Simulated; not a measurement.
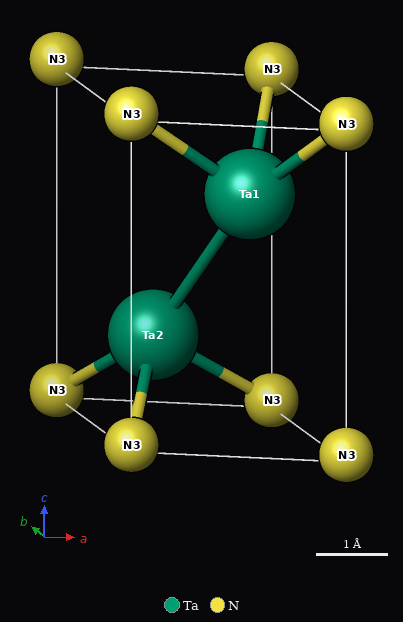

Figure 1. The structure as given in the input (ball-and-stick view of the cell of the calculation, seen slightly off an axis; atoms are numbered from 1 in the order of the input). An atom can appear more than once, as a periodic image. Near neighbours in the periodic cell (some may lie outside the picture): Ta has 3 N at 2.12 to 2.25 Å and 12 Ta at 2.99 to 3.10 Å; N has 6 Ta at 2.12 to 2.25 Å.

## Ta2N: a changed input and its effect

System: Ta2N (P3m1, 3 atoms in the cell).
Method of run A: DFT PBE, scalar-relativistic, plane waves, PAW, no spin polarisation.

The structure derives from a Materials Project entry. Text and figures count atoms from 1; the logs count them from 0 in places.

**Input, run A**
```yaml
crystal:
  lattice:
    - [3.1011400556, 0.0, 0.0]
    - [-1.5505700278, 2.6856660688, 0.0]
    - [0.0, 0.0, 4.8818900623]
  atoms:
    - { symbol: Ta, position: [0.6666666667, 0.3333333333, 0.744072573] }
    - { symbol: Ta, position: [0.3333333333, 0.6666666667, 0.2542625086] }
    - { symbol: "N", position: [0.0, 0.0, 0.0215080632] }
basis:
  ecutwfc: 420
kpoints:
  mp_grid: { grid: [18, 18, 10] }
hamiltonian:
  xc: pbe
scf:
  occupations: { method: gaussian, width: 0.15 }
output:
  forces: true
  stress: true
  eigenvalues: true
```

Launched with:
```bash
dft run input.yaml --threads 2 --pin off --max-ram 5120MiB --backend cpu --events-out ev --progress --plain --runs-dir out
```

Hardware: 2 threads of Intel Xeon @ 2.90GHz (Ice Lake), 192 GiB of memory available, shared host.

**Output, shortened to warnings, some set-up lines, iterations and results (run A)**
```
Basis set: ecut = 420 eV, 773 PW (Γ), exchange–correlation on 48×48×72 points (8 copies of the dense FFT grid, shifted against one another)
Symmetry: 6 space group operations
k-points: 330 of 3240 (time reversal used)
Initial density: superposition of atomic densities (neutral atoms: chi_scale 0, normalization atom), corrected by the library's trained network
[...]
SCF iter   1: F=—  HF=-20250.835743 eV  |F-HF|=—  |Δ(HF+E_count)|=         —  Δρ=5.36e-3  dr2=1.26e-2  ethr=1.77e-3  ⟨swp⟩=5.0  Hψ=29015  notcnv=0
SCF iter   2: F=—  HF=-20250.834151 eV  |F-HF|=—  |Δ(HF+E_count)|=   1.59e-3  Δρ=3.34e-3  dr2=5.08e-3  ethr=4.07e-5  ⟨swp⟩=1.0  Hψ=9240  notcnv=0
SCF iter   3: F=—  HF=-20250.833348 eV  |F-HF|=—  |Δ(HF+E_count)|=   8.03e-4  Δρ=6.77e-4  dr2=3.68e-4  ethr=1.64e-5  ⟨swp⟩=2.0  Hψ=7749  notcnv=0
SCF iter   4: F=—  HF=-20250.833276 eV  |F-HF|=—  |Δ(HF+E_count)|=   7.21e-5  Δρ=2.63e-4  dr2=2.14e-5  ethr=1.19e-6  ⟨swp⟩=2.0  Hψ=8969  notcnv=0
SCF iter   5: F=—  HF=-20250.833274 eV  |F-HF|=—  |Δ(HF+E_count)|=   2.03e-6  Δρ=8.11e-5  dr2=4.17e-6  ethr=6.90e-8  ⟨swp⟩=2.0  Hψ=9024  notcnv=0
SCF iter   6: F=—  HF=-20250.833274 eV  |F-HF|=—  |Δ(HF+E_count)|=   5.97e-7  Δρ=2.20e-5  dr2=1.88e-7  ethr=1.34e-8  ⟨swp⟩=2.0  Hψ=8795  notcnv=0
SCF iter   7: F=-20250.833274 eV  HF=-20250.833274 eV  |F-HF|=3.61e-9  |Δ(HF+E_count)|=   4.98e-9  Δρ=4.89e-6  dr2=1.07e-8  ethr=3.23e-10  ⟨swp⟩=5.0  Hψ=22106  notcnv=0
SCF 1 converged in 7 iterations: F = -20250.833274 eV  dr2 = 1.07e-8
SCF converged after 7 iterations
Free energy (F): -20250.833274 eV
Harris-Foulkes:  -20250.833274 eV  (|F-HF|=3.61e-9)
Internal energy: -20250.819010 eV  (E = F + TS)
E sigma→0 (E₀):  -20250.826142 eV
Entropy (-TS):   -0.014264 eV (-4.755 meV/atom)
Fermi energy:    19.686690 eV
--- Per-component energies (eV) ---
  E_band       = -177.058222
  E_kinetic    = 864.773603
  E_local      = -1244.551225  (includes V_loc(G=0)·N_el)
  E_nonlocal   = 73.702421
  E_hartree    = 430.310506
  E_xc         = -498.214527
  E_vxc        = -486.146927  (∫ρ·V_xc dr)
  E_paw        = -16920.676557  (= ΣΔE_a)
  E_vpaw       = -245.457516  (= ΣTr[D̂ρ^β])
  E_aug_tail   = 0.000399  (compensation charges beyond the density's cutoff)
  E_ewald      = -2956.163629
  E_smearing   = -0.014264  (= −TS)
  E_closure    = 0.000000  (closes the sum)
  Σ components = -20250.833274   (vs F -20250.833274, Δ=0.00e0)
--- Forces (eV/Å), atoms counted from 1 ---
  atom   1  Ta     0.00000000    -0.00000000     0.76393762
  atom   2  Ta     0.00000000     0.00000000     0.83440690
  atom   3  N     -0.00000000    -0.00000000    -1.59837539
  max |Σ_I F_I| component: 3.09e-5 eV/Å
--- Stress (GPa, compression-positive) ---
        1.469740       0.000000      -0.000000
       -0.000000       1.469740      -0.000000
       -0.000000      -0.000000       0.348237
  P = ⅓ Tr σ = 1.0959 GPa (10.959 kbar)
```

For run B the input was changed thus:
```diff
+  ecutrho_ratio: 9
+  dispersion: d3bj
```

How does run B compare with run A?

The total energies belong to different models, so their difference says nothing on which is more stable or more accurate. The pressure goes from 1.10 to −5.26 GPa. The number of SCF iterations is the same.

**Output, shortened to warnings, some set-up lines, iterations and results (run B)**
```
Basis set: ecut = 420 eV, 773 PW (Γ), exchange–correlation on 64×64×100 points (8 copies of the dense FFT grid, shifted against one another)
Symmetry: 6 space group operations
k-points: 330 of 3240 (time reversal used)
Initial density: superposition of atomic densities (neutral atoms: chi_scale 0, normalization atom), corrected by the library's trained network
[...]
SCF iter   1: F=—  HF=-20252.386305 eV  |F-HF|=—  |Δ(HF+E_count)|=         —  Δρ=5.37e-3  dr2=1.26e-2  ethr=1.77e-3  ⟨swp⟩=5.0  Hψ=29015  notcnv=0
SCF iter   2: F=—  HF=-20252.384701 eV  |F-HF|=—  |Δ(HF+E_count)|=   1.60e-3  Δρ=3.35e-3  dr2=5.09e-3  ethr=4.07e-5  ⟨swp⟩=1.0  Hψ=9240  notcnv=0
SCF iter   3: F=—  HF=-20252.383894 eV  |F-HF|=—  |Δ(HF+E_count)|=   8.07e-4  Δρ=6.78e-4  dr2=3.68e-4  ethr=1.64e-5  ⟨swp⟩=2.0  Hψ=7749  notcnv=0
SCF iter   4: F=—  HF=-20252.383823 eV  |F-HF|=—  |Δ(HF+E_count)|=   7.16e-5  Δρ=2.64e-4  dr2=2.14e-5  ethr=1.19e-6  ⟨swp⟩=2.0  Hψ=8969  notcnv=0
SCF iter   5: F=—  HF=-20252.383827 eV  |F-HF|=—  |Δ(HF+E_count)|=   4.81e-6  Δρ=8.11e-5  dr2=4.17e-6  ethr=6.91e-8  ⟨swp⟩=2.0  Hψ=9024  notcnv=0
SCF iter   6: F=—  HF=-20252.383827 eV  |F-HF|=—  |Δ(HF+E_count)|=   5.98e-7  Δρ=2.20e-5  dr2=1.88e-7  ethr=1.34e-8  ⟨swp⟩=2.0  Hψ=8796  notcnv=0
SCF iter   7: F=-20252.383827 eV  HF=-20252.383827 eV  |F-HF|=3.62e-9  |Δ(HF+E_count)|=   5.09e-9  Δρ=4.90e-6  dr2=1.07e-8  ethr=3.23e-10  ⟨swp⟩=5.0  Hψ=22107  notcnv=0
SCF 1 converged in 7 iterations: F = -20252.383827 eV  dr2 = 1.07e-8
SCF converged after 7 iterations
Free energy (F): -20252.383827 eV
Harris-Foulkes:  -20252.383827 eV  (|F-HF|=3.62e-9)
Internal energy: -20252.369563 eV  (E = F + TS)
E sigma→0 (E₀):  -20252.376695 eV
Entropy (-TS):   -0.014264 eV (-4.755 meV/atom)
Fermi energy:    19.686690 eV
--- Per-component energies (eV) ---
  E_band       = -177.058204
  E_kinetic    = 864.773595
  E_local      = -1244.550822  (includes V_loc(G=0)·N_el)
  E_nonlocal   = 73.702433
  E_hartree    = 430.310506
  E_xc         = -498.214535
  E_vxc        = -486.146915  (∫ρ·V_xc dr)
  E_paw        = -16920.676557  (= ΣΔE_a)
  E_vpaw       = -245.457517  (= ΣTr[D̂ρ^β])
  E_aug_tail   = -0.000005  (compensation charges beyond the density's cutoff)
  E_ewald      = -2956.163629
  E_disp       = -1.550550  (pairwise vdW)
  E_smearing   = -0.014264  (= −TS)
  E_closure    = 0.000000  (closes the sum)
  Σ components = -20252.383827   (vs F -20252.383827, Δ=0.00e0)
--- Forces (eV/Å), atoms counted from 1 ---
  atom   1  Ta     0.00000000    -0.00000000     0.75177886
  atom   2  Ta     0.00000000     0.00000000     0.84628648
  atom   3  N     -0.00000000    -0.00000000    -1.59809601
  max |Σ_I F_I| component: 3.07e-5 eV/Å
--- Stress (GPa, compression-positive) ---
       -4.894908       0.000000      -0.000000
       -0.000000      -4.894908      -0.000000
       -0.000000      -0.000000      -5.999626
  P = ⅓ Tr σ = -5.2631 GPa (-52.631 kbar)
```

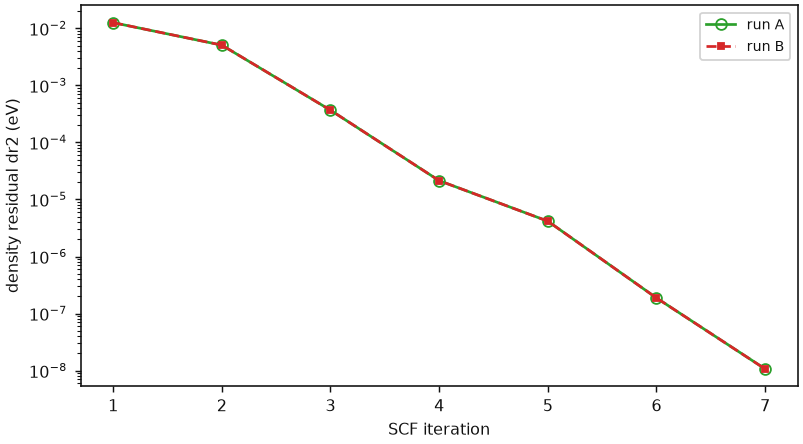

Figure 2. Convergence of the two runs: density residual dr2 against the SCF iteration. Run A takes 7 iterations in all, and run B takes 7.

**The two runs side by side**

| quantity | run A | run B |
| --- | --- | --- |
| outcome | converged | converged |
| free energy per atom (eV) | −6750.2778 | −6750.7946 |
| energy per atom, smearing taken to zero (eV) | −6750.2754 | −6750.7922 |
| gap on the mesh (eV) | 0.00 | 0.00 |
| pressure (GPa) | 1.10 | −5.26 |
| largest force (eV/Å) | 1.598 | 1.598 |
| SCF iterations | 7 | 7 |
| irreducible k-points | 330 | 330 |
| plane waves at Γ | 773 | 773 |
| wall time (shared host) | 13 s | 11 s |

For both runs: Spin–orbit coupling is left out, which matters for Ta. The cell holds an odd number of electrons but the run has no spin polarisation. For run B: The cell is under a tension of 5.3 GPa at this level, so it is not at its volume of zero pressure.
